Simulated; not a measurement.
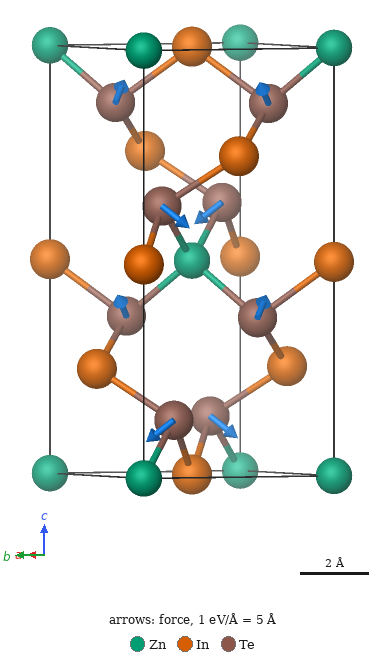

Starting geometry of solid ZnIn$_{2}$Te$_{4}$ (built on the database structure type) with the computed forces as blue arrows. A ball-and-stick model of the conventional cell (2 times the calculation's cell), seen from a free direction. Lengths and directions refer to the drawn axes.

Level of theory: DFT, LDA, plane waves, PAW.

The input:
```yaml
crystal:
  lattice:
    - [-3.1243642933, 3.1243642933, 6.3059150786]
    - [3.1243642933, -3.1243642933, 6.3059150786]
    - [3.1243642933, 3.1243642933, -6.3059150786]
  atoms:
    - { symbol: Zn, position: [0.0, 0.0, 0.0] }
    - { symbol: In, position: [0.5, 0.5, 0.0] }
    - { symbol: In, position: [0.25, 0.75, 0.5] }
    - { symbol: Te, position: [0.3956013605, 0.9170804446, 0.0493736101] }
    - { symbol: Te, position: [0.0829195554, 0.1322931656, 0.4785209159] }
    - { symbol: Te, position: [0.6537722496, 0.6043986395, 0.5214790841] }
    - { symbol: Te, position: [0.8677068344, 0.3462277504, 0.9506263899] }
kpoints:
  mp_grid: { grid: [6, 6, 6] }
hamiltonian:
  xc: lda
scf:
  occupations: { method: fermi_dirac, width: 0.02 }
relax:
  f_tol: 0.005
  cell: {}
```

Run as
```bash
dft run input.yaml --threads 2 --pin off --max-ram 20275MiB --backend cpu --events-out ev --progress --plain --runs-dir out
```

### What follows when this structure is relaxed?

It isn't relaxed: the largest force vector, on Te atoms, is 0.22 eV/Å. Measured relative to the changing cell, the final displacements run against the starting forces (cosine between the two patterns −0.97). The largest moves relative to the cell, 0.068 Å, are those of Te4, Te5, Te6 and Te7. Te7 goes along [−3 −2 1]. In and Zn stay in place. The volume changes by −10.2 %, with a = b 6.249 → 6.031 Å (−3.5 %), c 12.612 → 12.157 Å (−3.6 %). Among the contacts that change: Zn1–Te4 2.697 → 2.617 Å, In2–Te4 2.848 → 2.780 Å, In3–Te4 2.851 → 2.787 Å. Among the angles between lasting bonds that change: Te4–In3–Te7 116.9° → 119.3°. The space group stays I-4 (No. 82). After 4 accepted moves (5 points after the start) the energy has fallen by 37.3 meV per atom. Largest force component: 0.13 eV/Å at the start, 0.0012 eV/Å at the end. Pressure: −3.35 GPa at the start and −0.01 GPa at the end. At 1 point the geometry stayed and the basis and grid were re-selected for the new cell (energy shift of 0.6 meV per atom at most each time).

Run time: the LDA relaxation behind this (7 atoms in its input) took 85 s of wall time on 2 threads of AMD EPYC 7R13 (Zen 3), with a peak memory of 0.97 GiB. The host was shared with other jobs. The program was a development build.
